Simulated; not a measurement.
```
Mo
1.0
     5.47404    0.00000    0.00000
    -1.82468    5.16098    0.00000
     0.00000    0.00000   20.46954
Mo
12
Direct
  0.25000 0.25000 0.39082
  0.25000 0.75000 0.39082
  0.75000 0.25000 0.39082
  0.75000 0.75000 0.39082
  0.50000 0.50000 0.49548
  0.50000 0.00000 0.49548
  0.00000 0.50000 0.49548
  0.00000 0.00000 0.49548
  0.75000 0.75000 0.60013
  0.75000 0.25000 0.60013
  0.25000 0.75000 0.60013
  0.25000 0.25000 0.60013
```

Computed without spin polarisation.

Method: DFT PBE, scalar-relativistic, plane waves, PAW.

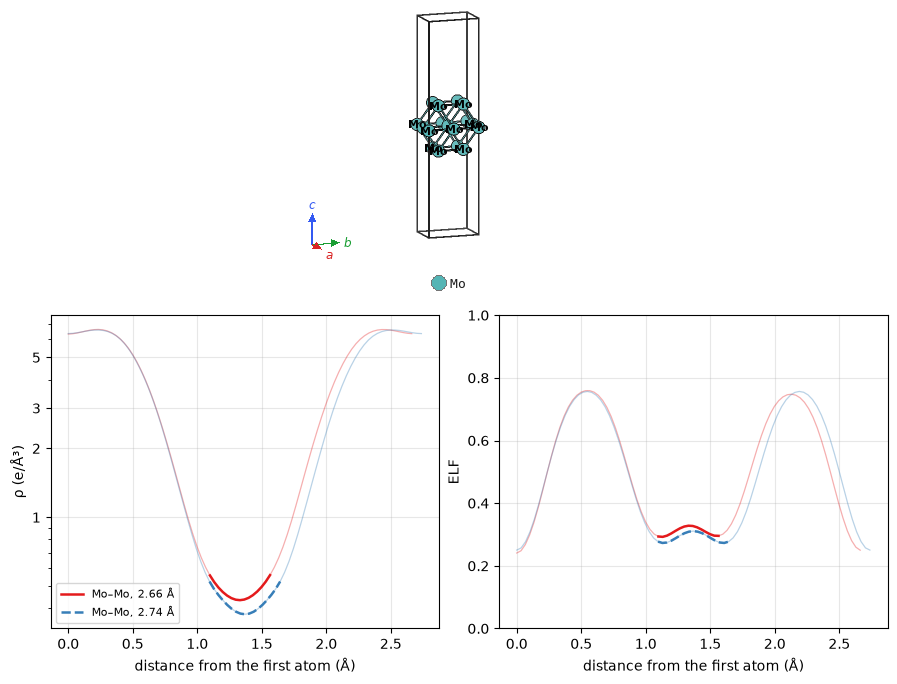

Mo (slab). Valence charge density (pseudo) and electron localisation function along straight lines between neighbouring atoms. Thin, pale parts lie inside the atomic spheres. The structure is drawn too.

In a PAW calculation such maps are meaningful between the atoms, not at the nuclei.

Compare the contacts.

Answer. Mo–Mo (2.66 Å): ρ is about 0.43 e/Å³ halfway; the ELF is about 0.35 at the midpoint.
Mo–Mo (2.74 Å): ρ at the midpoint is about 0.38 e/Å³; the ELF is about 0.30 at the midpoint.

Cost: a run of the PBE relaxation behind this (12 atoms in its input) took 43 s of wall time on 4 threads of Arm Neoverse V1, with a peak memory of 1.4 GiB. Launch command: `dft run input.yaml --threads 4 --pin off --max-ram 12288MiB --backend cpu --events-out ev --progress --plain --runs-dir out`. The host was shared with other jobs. The program was a development build.
